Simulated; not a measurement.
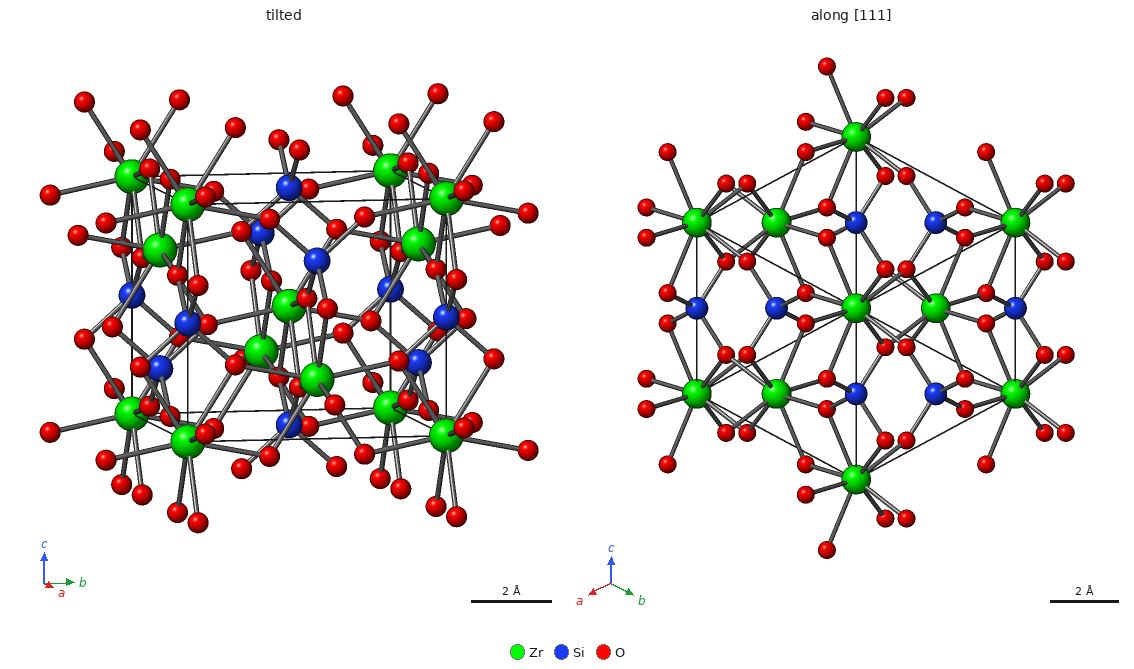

This ball-and-stick model is shown slightly off an axis and along [111]. One conventional unit cell is framed, with atoms on its boundary repeated. Some neighbours outside the box are added. Cell: a = 6.678 Å, b = 6.678 Å, c = 6.023 Å, α = 90.00°, β = 90.00°, γ = 90.00°.

Chemical formula ZrSiO4. It takes space group I4_1/amd (No. 141) on a body-centred tetragonal lattice. Counting shared atoms by their share gives 4 Zr, 4 Si, 16 O, or 24 atoms. About every Zr there are eight O at about 2.2 to 2.3 Å. The neighbours of Si are four O in a distorted tetrahedral arrangement at about 1.6 Å. O is surrounded by two Zr and one Si (about 2.2 to 2.3 Å to Zr, 1.6 Å to Si). Some metal-metal contacts may not be counted. The bonds build a three-dimensional framework.

Its origin is a structure listed in the Materials Project. Atoms and cell were optimised with the program, DFT PBE, scalar-relativistic, plane waves, PAW.

A run of the PBE cell relaxation behind this (12 atoms in its input) took 66 s on 4 threads of Arm Neoverse N1, with a peak memory of 0.61 GiB. The host was shared, and the program was a development build.
